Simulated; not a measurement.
# Formation energy and levels of the hydrogen on a lattice site H_C in SiC (F-43m)

Aim: at which Fermi levels does H_C in SiC (F-43m) change its charge? The model is a cell of 54 host atoms with 1 C taken out and 1 H put in.

Main program and level: unnamed code; place-levels on r2SCAN runs: charge-transition levels and formation energies with image-charge correction and potential alignment at the atomic sites; PAW set soft_1.

The experiments to compare with:

For SiC, cubic 3C zincblende (literature value), “Insight into the structural, elastic and electronic properties of a new orthorhombic 6O-SiC polytype” (2020, pmc:7200658) quotes earlier work: band gap (indirect gap) 2.4 eV [literature value; measurement temperature and method not stated].

## Step 1: Starting point

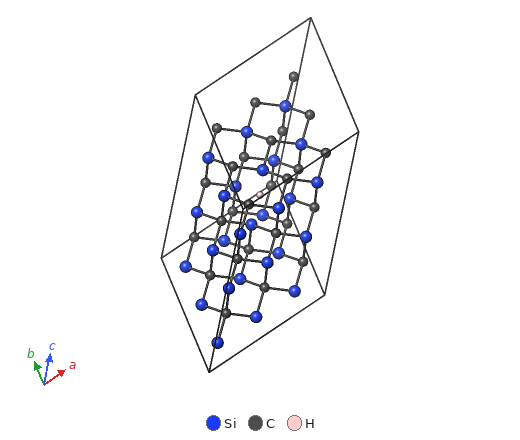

The cell as given, from a free direction (silicon blue, carbon dark grey, hydrogen pink).

The cell holds 54 atoms: 27 Si, 26 C and 1 H. Its edges and angles: a = 9.242 Å, b = 9.242 Å, c = 9.242 Å, α = 60.0°, β = 60.0°, γ = 60.0°. It derives from SiC (space group F-43m). Nearest the centre at fractional (0.417, 0.417, 0.417): H28 at 0.00 Å, Si29 at 1.89 Å, Si33 at 1.89 Å, Si45 at 1.89 Å, Si27 at 1.89 Å, C46 at 3.08 Å, C34 at 3.08 Å, C16 at 3.08 Å.

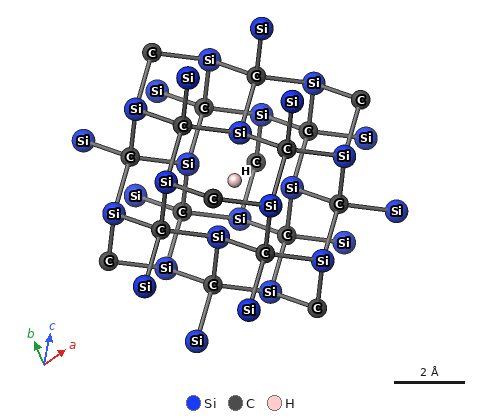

The atoms within 5 Å of the centre.

Screening for the image-charge correction: ε∞ = 7.06, ε0 = 10.43, computed on the host (DFPT, PBEsol, on the r2SCAN cell), and a cell off the functional's own equilibrium shifts the ionic part.

The cell's shortest repeat is 9.2 Å.

## Step 2: What was run first

A transition level is the Fermi level at which two charge states cost the same, so each charge needs its own total energy, at its own relaxed structure.

Random displacements of about 0.05 Å break the site symmetry at the start, so that the relaxation can reach a distorted minimum if there is one. Forces are taken on a 2×2×2 shifted mesh. The cell holds 1 electron more than the neutral one, with a uniform background that keeps it neutral on the whole.

The sampling was tested on the host first: at the k-points planned (1x1x1 shifted 0.25 0.25 0.25) its energy lies 0.119 eV an atom from the dense-mesh value, so the final energies take a denser sampling.

One of the inputs; charge, spin and start change from state to state.

qm1.relax/input.yaml

```yaml
crystal:
  lattice:
    - [0.0, 6.53488873, 6.53488873]
    - [6.53488873, 0.0, 6.53488873]
    - [6.53488873, 6.53488873, 0.0]
  atoms:
    - { symbol: Si, position: [0.0, 0.0, 0.0] }
    - { symbol: C, position: [0.08333333, 0.08333333, 0.08333333] }
[... 7 atom lines left out ...]
    - { symbol: C, position: [0.08333333, 0.41666667, 0.41666667] }
[... 1 atom line left out ...]
    - { symbol: C, position: [0.08333333, 0.41666667, 0.75] }
[... 3 atom lines left out ...]
    - { symbol: C, position: [0.08333333, 0.75, 0.41666667] }
[... 5 atom lines left out ...]
    - { symbol: C, position: [0.41666667, 0.08333333, 0.41666667] }
[... 1 atom line left out ...]
    - { symbol: C, position: [0.41666667, 0.08333333, 0.75] }
[... 1 atom line left out ...]
    - { symbol: C, position: [0.41666667, 0.41666667, 0.08333333] }
    - { symbol: Si, position: [0.33333333, 0.33333333, 0.33333333] }
    - { symbol: H, position: [0.41666667, 0.41666667, 0.41666667] }
    - { symbol: Si, position: [0.33333333, 0.33333333, 0.66666667] }
    - { symbol: C, position: [0.41666667, 0.41666667, 0.75] }
[... 1 atom line left out ...]
    - { symbol: C, position: [0.41666667, 0.75, 0.08333333] }
    - { symbol: Si, position: [0.33333333, 0.66666667, 0.33333333] }
    - { symbol: C, position: [0.41666667, 0.75, 0.41666667] }
    - { symbol: Si, position: [0.33333333, 0.66666667, 0.66666667] }
[... 4 atom lines left out ...]
    - { symbol: C, position: [0.75, 0.08333333, 0.41666667] }
[... 3 atom lines left out ...]
    - { symbol: C, position: [0.75, 0.41666667, 0.08333333] }
    - { symbol: Si, position: [0.66666667, 0.33333333, 0.33333333] }
    - { symbol: C, position: [0.75, 0.41666667, 0.41666667] }
    - { symbol: Si, position: [0.66666667, 0.33333333, 0.66666667] }
[... 3 atom lines left out ...]
    - { symbol: Si, position: [0.66666667, 0.66666667, 0.33333333] }
[... 2 atom lines left out ...]
    - { symbol: C, position: [0.75, 0.75, 0.75] }
  host:
    repeats: [3, 3, 3]
    atoms:
      - { symbol: Si, position: [0.0, 0.0, 0.0] }
      - { symbol: C, position: [0.25, 0.25, 0.25] }
total_charge: -1
basis:
  ecutwfc: 500
  xc_grid: 2
hamiltonian:
  xc: r2scan
  pseudopotentials: { kind: paw, paw: { folder: soft_1 } }
kpoints:
  mp_grid: { grid: [2, 2, 2], shift: [0.5, 0.5, 0.5] }
scf:
  occupations: { method: fixed }
  max_iter: 100
output:
  forces: true
  charged_corrections:
    epsilon: 7.06
    static_epsilon: 10.43
    defect_position: [0.416667, 0.416667, 0.416667]
relax:
  f_tol: 0.02
  max_steps: 80
  random_displacement: { amplitude: 0.05, seed: 8309 }
checkpoint:
  write: "../qm1.relax.run"
  compress: false
  write_wavefunctions: true
  write_every: 100000
```

Command:

```sh
> dft run input.yaml --threads 4 --pin off --max-ram 7536MiB --backend cpu --events-out ev --progress --plain --runs-dir out
```

The run of this state that the levels use, under r2SCAN:

qm1.point/input.yaml

```yaml
crystal:
  checkpoint: "../qm1.relax.run"
  host: checkpoint
total_charge: -1
basis:
  ecutwfc: 500
  xc_grid: 2
hamiltonian:
  xc: r2scan
  pseudopotentials: { kind: paw, paw: { folder: soft_1 } }
kpoints:
  mp_grid: { grid: [2, 2, 2], shift: [0.5, 0.5, 0.5] }
scf:
  occupations: { method: fixed }
  max_iter: 100
output:
  forces: true
  eigenvalues: true
  charged_corrections:
    epsilon: 7.06
    static_epsilon: 10.43
    defect_position: [0.416667, 0.416667, 0.416667]
  eigenstates: { localisation: true }
  populations: true
  band_densities: [{ bands: [v1, v1] }, { bands: [c1, c1] }]
  write_density: true
  write_potential: true
  volumetric_format: npy
  elf: true
checkpoint:
  read: "../qm1.relax.run"
  write: "../qm1.point.run"
  compress: false
  write_wavefunctions: false
  write_every: 100000
```

Relaxations under r2SCAN at a 2×2×2 shifted mesh; times on 4 threads of Intel Xeon Platinum 8259CL at 2.50GHz (Skylake/Cascade Lake), shared host:

| charge | moment (μB) | occupations | outcome | steps | largest displacement against the far atoms (Å) | time |
| --- | --- | --- | --- | --- | --- | --- |
| −1 | 0 | fixed | converged | 16 | 0.97 | 3.7 min |
| 0 | 1 | fixed | converged | 13 | 0.99 | 8.2 min |
| +1 | 0 | fixed | converged | 13 | 1.03 | 2.8 min |
| +2 | 1 | fixed | converged | 19 | 0.66 | 12 min |
| +3 | 0 | fixed | converged | 11 | 0.28 | 2.5 min |
| +4 | 1 | fixed | converged | 15 | 0.28 | 9 min |
| −1 | 2 | fixed | converged | 16 | 1.07 | 9.4 min |

Single points under r2SCAN at a 2×2×2 shifted mesh; times on 4 threads of Intel Xeon Platinum 8259CL at 2.50GHz (Skylake/Cascade Lake), shared host:

| charge | moment (μB) | occupations | outcome | time |
| --- | --- | --- | --- | --- |
| −1 | 0 | fixed | converged | 17 s |
| 0 | 1 | fixed | converged | 39 s |
| +1 | 0 | fixed | converged | 17 s |
| +2 | 1 | fixed | converged | 37 s |
| +3 | 0 | fixed | converged | 15 s |
| +4 | 1 | fixed | converged | 37 s |
| −1 | 2 | fixed | converged | 43 s |

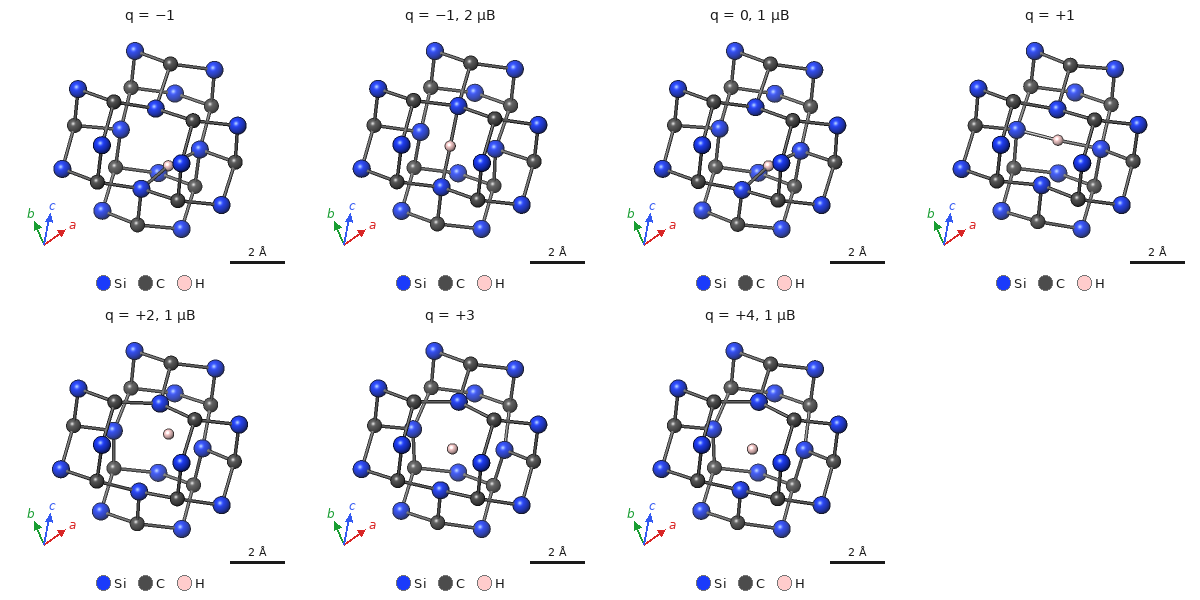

The structures near the centre after relaxation with r2SCAN, by charge.

Distances (Å) from H28 to the nearest atoms after relaxation with r2SCAN:

| charge | moment (μB) | 1. | 2. | 3. | 4. | 5. | 6. |
| --- | --- | --- | --- | --- | --- | --- | --- |
| −1 | 0 | Si 1.60 | Si 1.61 | Si 2.48 | Si 2.48 | C 2.53 | C 2.53 |
| −1 | 2 | Si 1.55 | Si 1.58 | C 2.47 | C 2.47 | C 2.48 | C 2.49 |
| 0 | 1 | Si 1.62 | Si 1.62 | C 2.53 | C 2.53 | C 2.53 | C 2.53 |
| +1 | 0 | Si 1.63 | Si 1.64 | C 2.49 | C 2.50 | C 2.50 | C 2.50 |
| +2 | 1 | Si 1.73 | Si 1.74 | Si 2.53 | Si 2.54 | C 2.67 | C 2.67 |
| +3 | 0 | Si 1.81 | Si 2.25 | Si 2.26 | Si 2.26 | C 2.88 | C 2.88 |
| +4 | 1 | Si 1.79 | Si 2.26 | Si 2.26 | Si 2.26 | C 2.87 | C 2.87 |

(Part 1 of 3 ends here.)

[Logs are printed without paths, hosts, clocks, repeated set-up lines and the standing remarks that a program may print on its own settings, such as how far it seeks lower states.]

[Hosts, paths, dates, database ids (printed as entryN), source tags and the programs' standing remarks are cut or masked in the printed files.]

[Where a table of states has a column of steps, it counts the stored structures, which are thinned; the runs took as many ionic steps or more.]

[A defect's name tells the site on which it was built; relaxed atoms can leave that site.]

[For some hosts the program warned that the k-mesh of the response run may be too coarse for force constants and the static dielectric constant; such warnings are not shown here.]
